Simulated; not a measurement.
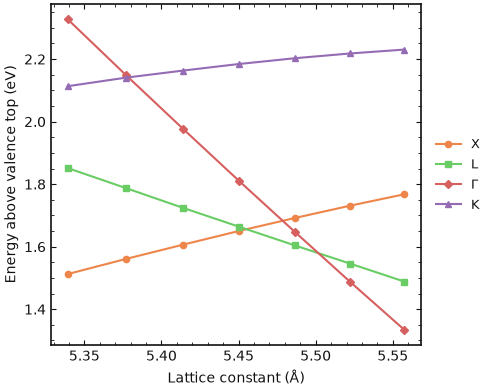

Lowest conduction level at each named k point, counted from the valence-band top at Γ.

System: zincblende GaP, space group F-43m, 2 atoms in the primitive cell. The cell is scaled uniformly. Method: BPBE, built-in PAW, no spin polarisation, no spin-orbit coupling, 8×8×8 k mesh, 420 eV cutoff, Fermi-Dirac smearing of 0.05 eV.

Question: How does each level move from a = 5.339 Å to a = 5.557 Å?

Answer: X rises by 0.26 eV, L falls by 0.36 eV, Γ falls by 1.00 eV and K rises by 0.12 eV.

Question: Does the lowest of these conduction levels change place?

Answer: Going by straight lines between the points, the lowest is the one at X up to about a = 5.455 Å, the one at L up to about a = 5.501 Å and the one at Γ beyond. With the valence top at Γ, the lowest of these transitions turns from indirect to direct near a = 5.501 Å.

Question: What are the deformation potentials dE/d ln V?

Answer: Straight lines against ln V have slopes of +2.1 eV at X, −3.0 eV at L, −8.3 eV at Γ and +1.0 eV at K.

The values:
```
       cell  X (eV)  L (eV)  Γ (eV)  K (eV)  pressure (GPa)
a = 5.339 Å    1.51    1.85    2.33    2.11             8.6
a = 5.377 Å    1.56    1.79    2.15    2.14             6.3
a = 5.414 Å    1.61    1.72    1.98    2.16             4.3
a = 5.451 Å    1.65    1.66    1.81    2.18             2.4
a = 5.487 Å    1.69    1.60    1.65    2.20             0.7
a = 5.522 Å    1.73    1.55    1.49    2.22            −0.7
a = 5.557 Å    1.77    1.49    1.33    2.23            −2.1
```

The PAW data sets were made with another functional. Measured GaP has its conduction bottom near X; the order of its valleys hangs on the functional and the volume. LDA, GGA and most meta-GGA functionals understate gaps.

Time and hardware: 7 timed runs behind this (BPBE single point; inputs of 2 atoms) took 0.96 to 1.3 s of wall time each (median 0.97 s), on 2 threads of Arm Neoverse V2. Launch command: `dft run input.yaml --threads 2 --pin off --max-ram 5120MiB --backend cpu --events-out ev --progress --plain --runs-dir out`. The hosts were shared, and the program was a development build.
